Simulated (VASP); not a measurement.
# Energy of ZrIr along an even scaling of the cell

System: ZrIr (2 atoms in the cell).
Method: Kohn-Sham DFT of a periodic cell, PBE, VASP PAW PBE potentials, recommended, no spin polarisation (VASP 6.6.1).

The 7 runs differ only in the geometry, by an even scaling of the cell at fixed fractional positions. The structure derives from an entry of the Crystallography Open Database.

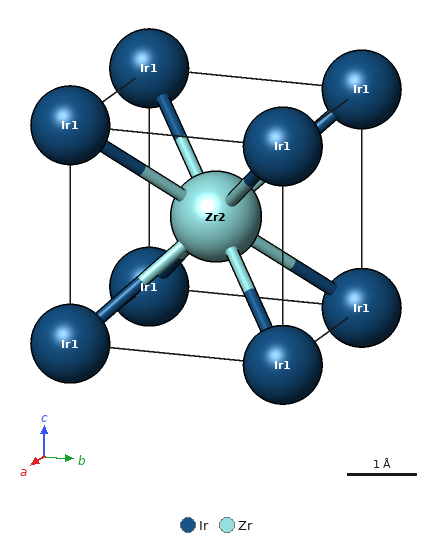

Figure 1. The structure of run 4 (ball-and-stick view of the cell of the calculation, seen slightly off an axis; atoms are numbered from 1 in the order of the input).

## INCAR of run 4
```
PREC = Accurate
ENCUT = 520
EDIFF = 1E-7
ISMEAR = -1
SIGMA = 0.05
LREAL = False
LASPH = True
NELM = 100
ALGO = Normal
ISIF = 2
LWAVE = False
LCHARG = False
GGA = PE
NBANDS = 18
```

## KPOINTS of run 4
```
regular mesh
0
Gamma
  8 8 8
```

## POSCAR of run 4
```
ZrIr
1.0
    3.3180000000      0.0000000000      0.0000000000
    0.0000000000      3.3180000000      0.0000000000
    0.0000000000      0.0000000000      3.3180000000
Ir Zr
1 1
Direct
    0.0000000000      0.0000000000      0.0000000000
    0.5000000000      0.5000000000      0.5000000000
```

Command:
```bash
cat potpaw_PBE.64/Ir/POTCAR potpaw_PBE.64/Zr_sv/POTCAR > POTCAR
mpirun -np 1 vasp_std > vasp.out
```

Run 3 has the same physical settings and fractional positions; its lattice vectors (Å) are:
```
   3.295731    0.000000    0.000000
   0.000000    3.295731    0.000000
   0.000000    0.000000    3.295731
```

## Results, with one run withheld

```csv
run,volume per atom (Å³),"free energy per atom, from the lowest run given (meV)",pressure (GPa)
1,17.168,27.86,10.75
2,17.534,8.63,6.01
3,17.899,?,?
4,18.264,0.00,−2.11
5,18.629,8.69,−5.60
6,18.995,24.93,−8.73
7,19.360,47.93,−11.55
```

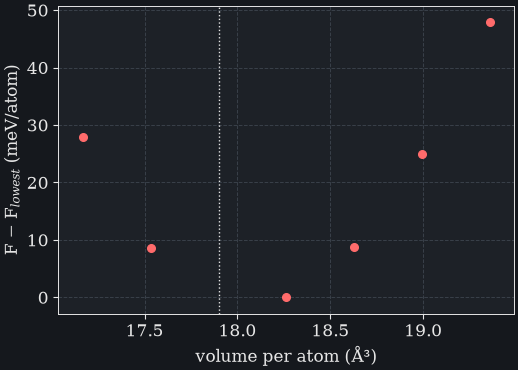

Figure 2. Free energy per atom of the runs given; the dotted line marks run 3.

Estimate the energy of run 3 from the others.

A cubic polynomial in V^(−2/3) (the Birch–Murnaghan form), fitted to the 6 runs given, misses them by at most 0.02 meV per atom. With x = V^(−2/3) − 0.14401 Å⁻², it reads F = 0.48927 − 2827.3 x + 1.1499e+06 x² + 3.6361e+05 x³ (meV per atom). At run 3 it gives −0.30 meV per atom, and the run itself gives −0.32. The slope of the fit gives a pressure −dF/dV of 1.82 GPa there, and the run prints 1.74 GPa. The two needn't agree exactly: the fit is approximate, and the printed stress carries an error of its own. The fit has its minimum at 18.067 Å³ per atom, where V d²F/dV² gives 191 GPa: the bulk modulus at this level, since symmetry fixes the shape and the positions.

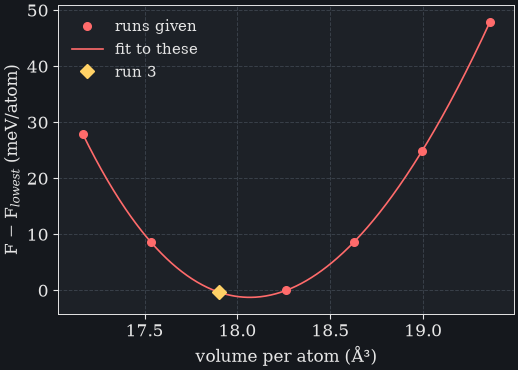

Figure 3. The fit and the withheld run.

## OSZICAR and lines of OUTCAR (run 3)
```
N       E                     dE             d eps       ncg     rms          rms(c)
DAV:   1     0.178314777554E+03    0.17831E+03   -0.10461E+04  1268   0.113E+03
DAV:   2    -0.952212585180E+01   -0.18784E+03   -0.17918E+03  1320   0.336E+02
DAV:   3    -0.195618317600E+02   -0.10040E+02   -0.99018E+01  2028   0.731E+01
DAV:   4    -0.199009390333E+02   -0.33911E+00   -0.33728E+00  1588   0.966E+00
DAV:   5    -0.199123930417E+02   -0.11454E-01   -0.11449E-01  1794   0.168E+00    0.163E+01
DAV:   6    -0.191748518955E+02    0.73754E+00   -0.83103E-01  1372   0.825E+00    0.673E+00
DAV:   7    -0.190126605640E+02    0.16219E+00   -0.66978E-01  1584   0.739E+00    0.100E+00
DAV:   8    -0.190055001988E+02    0.71604E-02   -0.82472E-02  1862   0.209E+00    0.785E-01
DAV:   9    -0.190039915508E+02    0.15086E-02   -0.15835E-02  1666   0.116E+00    0.180E-01
DAV:  10    -0.190039423326E+02    0.49218E-04   -0.80557E-04  1524   0.243E-01    0.293E-02
DAV:  11    -0.190039298887E+02    0.12444E-04   -0.47220E-05  1634   0.596E-02    0.195E-02
DAV:  12    -0.190039332894E+02   -0.34007E-05   -0.86308E-06  1454   0.272E-02    0.324E-03
DAV:  13    -0.190039335881E+02   -0.29870E-06   -0.35182E-07  1524   0.514E-03    0.133E-03
DAV:  14    -0.190039334334E+02    0.15466E-06   -0.23725E-08   778   0.122E-03    0.143E-04
DAV:  15    -0.190039334349E+02   -0.14934E-08   -0.40847E-09   774   0.708E-04
   1 F= -.19003933E+02 E0= -.18997675E+02  d E =-.125165E-01
[... from OUTCAR:]
  free energy    TOTEN  =       -19.00393343 eV
  energy without entropy =      -18.99141689  energy(sigma->0) =      -18.99767516
 E-fermi :  10.1744     XC(G=0): -12.4641     alpha+bet :-16.5711
  free  energy   TOTEN  =       -19.0039334349 eV
  energy  without entropy=      -18.9914168924  energy(sigma->0) =      -18.99767516
```

Notes: Spin–orbit coupling is left out, which matters for Ir.

Wall time of the runs with 2 atoms in the input: PBE single point, 22 s; PBE equation of state (6 runs), 13 to 26 s each. They ran on one MPI rank of Intel Xeon Platinum 8488C (Sapphire Rapids). Each time covers all that its run computed. The hosts were shared, so the times are rough.
